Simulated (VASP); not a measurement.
## A series of single points on MoS$_{2}$

System: MoS$_{2}$ (3 atoms in the cell).
Method: Kohn-Sham DFT of a periodic cell, PBE, VASP PAW PBE potentials, recommended, no spin polarisation (VASP 6.6.1).

The 7 runs differ only in the geometry, by an even scaling of the cell at fixed fractional positions. The structure derives from a Materials Project entry.

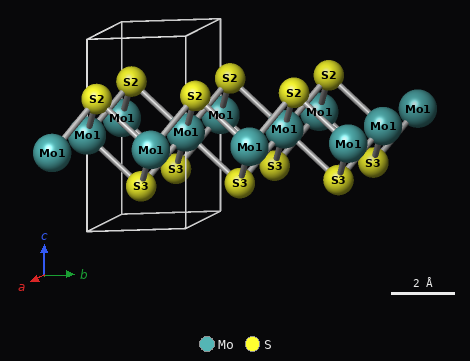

Figure 1. The structure of run 4 (ball-and-stick view of the cell of the calculation, repeated 2 × 3 × 1, seen slightly off an axis; atoms are numbered from 1 in the order of the input).

### INCAR of run 4
```
ALGO     = Normal         # electronic algorithm
EDIFF    = 1E-7           # SCF threshold, eV
ENCUT    = 520            # plane-wave cutoff, eV
GGA      = PE             # functional
ISIF     = 2              # what is computed and relaxed
ISMEAR   = -1             # smearing method
LASPH    = True           # aspherical terms in the spheres
LCHARG   = False          # write CHGCAR
LREAL    = False          # projectors in reciprocal space
LWAVE    = False          # write WAVECAR
NBANDS   = 20             # bands
NELM     = 60             # most SCF steps
PREC     = Accurate       # precision mode
SIGMA    = 0.05           # smearing width, eV
```

### KPOINTS of run 4
```
k-points
0
Gamma
  9 9 4
```

### POSCAR of run 4
```
MoS2
1.0
    3.2274645616      0.0000000000      0.0000000000
   -1.6137322808      2.7950663001      0.0000000000
    0.0000000000      0.0000000000      6.3124734200
Mo S
1 2
Direct
    0.0000000000      0.0000000000      0.5000000000
    0.6666666667      0.3333333333      0.7446806800
    0.3333333333      0.6666666667      0.2553193200
```

Command:
```bash
cat potpaw_PBE.64/Mo_sv/POTCAR potpaw_PBE.64/S/POTCAR > POTCAR
mpirun -np 1 vasp_std > vasp.out
```

Run 5 has the same physical settings and fractional positions; its lattice vectors (Å) are:
```
   3.248839    0.000000    0.000000
  -1.624420    2.813577    0.000000
   0.000000    0.000000    6.354279
```

### Results, with one run withheld

```csv
run,volume per atom (Å³),"free energy per atom, from the lowest run given (meV)",pressure (GPa)
1,17.843,39.15,10.42
2,18.222,18.52,6.93
3,18.602,5.74,3.79
4,18.982,0.00,0.98
5,19.361,?,?
6,19.741,6.84,−3.81
7,20.120,18.20,−5.85
```

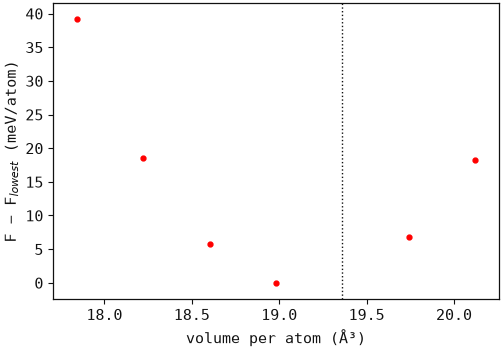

Figure 2. Free energy per atom of the runs given; the dotted line marks run 5.

Fit the runs given and predict run 5.

A cubic polynomial in V^(−2/3) (the Birch–Murnaghan form), fitted to the 6 runs given, misses them by at most 0.01 meV per atom. With x = V^(−2/3) − 0.14099 Å⁻², it reads F = 0.78139 + 2126.6 x + 8.9004e+05 x² + 1.3753e+06 x³ (meV per atom). At run 5 it gives 0.58 meV per atom, and the run itself gives 0.58. The slope of the fit gives a pressure −dF/dV of −1.49 GPa there, and the run prints −1.55 GPa. The two needn't agree exactly: the fit is approximate, and the printed stress carries an error of its own. The fit has its minimum at 19.133 Å³ per atom, where V d²F/dV² gives 129 GPa. Cell shape and fractional positions are held, so this is the stiffness under even scaling; the relaxed bulk modulus wasn't computed and can be far lower in a crystal of layers, chains or molecules like this one.

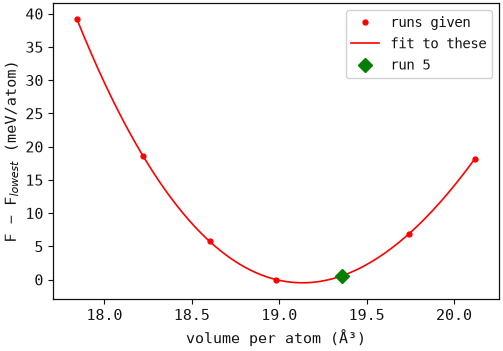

Figure 3. The fit and the withheld run.

### OSZICAR and lines of OUTCAR (run 5)
```
N       E                     dE             d eps       ncg     rms          rms(c)
DAV:   1     0.192155199049E+03    0.19216E+03   -0.14845E+04  1856   0.122E+03
DAV:   2    -0.151839765219E+02   -0.20734E+03   -0.20254E+03  2136   0.313E+02
DAV:   3    -0.226181713717E+02   -0.74342E+01   -0.72944E+01  2112   0.562E+01
DAV:   4    -0.227128537531E+02   -0.94682E-01   -0.94515E-01  2068   0.666E+00
DAV:   5    -0.227145425545E+02   -0.16888E-02   -0.16885E-02  2184   0.858E-01    0.217E+01
DAV:   6    -0.216494323017E+02    0.10651E+01   -0.17351E+01  1796   0.218E+01    0.941E+00
DAV:   7    -0.211472960902E+02    0.50214E+00   -0.70478E+00  1800   0.134E+01    0.569E+00
DAV:   8    -0.210099686930E+02    0.13733E+00   -0.80030E-01  1912   0.483E+00    0.176E+00
DAV:   9    -0.210118791100E+02   -0.19104E-02   -0.28758E-02  2008   0.105E+00    0.595E-01
DAV:  10    -0.210105350458E+02    0.13441E-02   -0.18007E-02  1896   0.796E-01    0.191E-01
DAV:  11    -0.210103836081E+02    0.15144E-03   -0.93271E-04  1976   0.198E-01    0.741E-02
DAV:  12    -0.210103280537E+02    0.55554E-04   -0.17467E-04  1976   0.781E-02    0.427E-02
DAV:  13    -0.210103464474E+02   -0.18394E-04   -0.77000E-05  1816   0.523E-02    0.105E-02
DAV:  14    -0.210103465550E+02   -0.10756E-06   -0.36588E-06  2132   0.114E-02    0.700E-03
DAV:  15    -0.210103466170E+02   -0.62049E-07   -0.92954E-07  1912   0.534E-03
   1 F= -.21010347E+02 E0= -.21005733E+02  d E =-.922758E-02
[... from OUTCAR:]
  free energy    TOTEN  =       -21.01034662 eV
  energy without entropy =      -21.00111904  energy(sigma->0) =      -21.00573283
 E-fermi :   6.6647     XC(G=0): -10.3487     alpha+bet :-12.4266
  free  energy   TOTEN  =       -21.0103466170 eV
  energy  without entropy=      -21.0011190398  energy(sigma->0) =      -21.00573283
```

Wall times with 3 atoms in the input: PBE single point, 32 s; PBE equation of state (6 runs), 35 to 39 s each. They ran on one MPI rank of Intel Xeon Platinum 8375C (Ice Lake). Each time covers all that its run computed. The hosts were shared, so the times are rough.
